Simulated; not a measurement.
Given this structure:

```cif
data_structure
_symmetry_space_group_name_H-M 'P 1'
_symmetry_Int_Tables_number 1
_cell_length_a 3.4062
_cell_length_b 3.4062
_cell_length_c 4.9866
_cell_angle_alpha 90.000
_cell_angle_beta 90.000
_cell_angle_gamma 120.000
_cell_volume 50.10
loop_
_atom_site_label
_atom_site_type_symbol
_atom_site_fract_x
_atom_site_fract_y
_atom_site_fract_z
_atom_site_occupancy
Zn1 Zn 0.33333 0.66667 0.00577 1
Zn2 Zn 0.66667 0.33333 0.50577 1
O1 O 0.33333 0.66667 0.37633 1
O2 O 0.66667 0.33333 0.87633 1
```

> Describe what this structure looks like.

The material is ZnO. It belongs to space group P6_3mc (No. 186) and has a primitive hexagonal lattice. Cell content 2 Zn, 2 O; Z = 2. The polyhedra are ZnO4 tetrahedra; they share corners. Zn is linked to four O in a distorted tetrahedral arrangement at 1.85 to 2.07 Å. About every O there are four Zn in a distorted tetrahedral arrangement at 1.85 to 2.07 Å. The bonds build a three-dimensional framework.

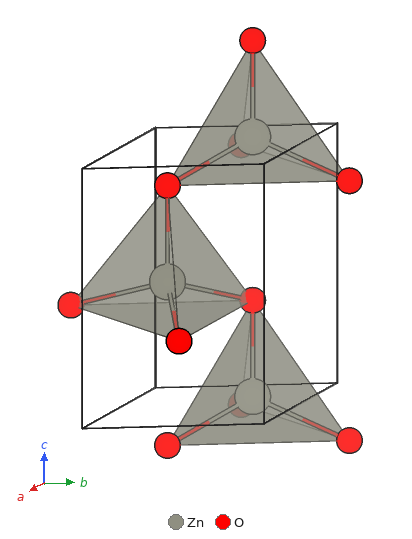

Figure: polyhedral view slightly off an axis. The lines enclose the conventional unit cell; boundary atoms appear with their images. Some neighbours outside the box are added.

The cell started as a measured structure from the Crystallography Open Database. The cell was then strained or its atoms displaced on purpose. It was run through an electronic-structure code as a DFT input.

At this level of theory the cell isn't at rest (stretched, at -5 GPa and force components up to 1.4 eV/Å), so its distances can differ from those at equilibrium, the more so the softer the solid.

Cost: the PBEsol single point behind this (4 atoms in its input) needed 10 s of wall time on one thread (processor not recorded). The program was a development build.
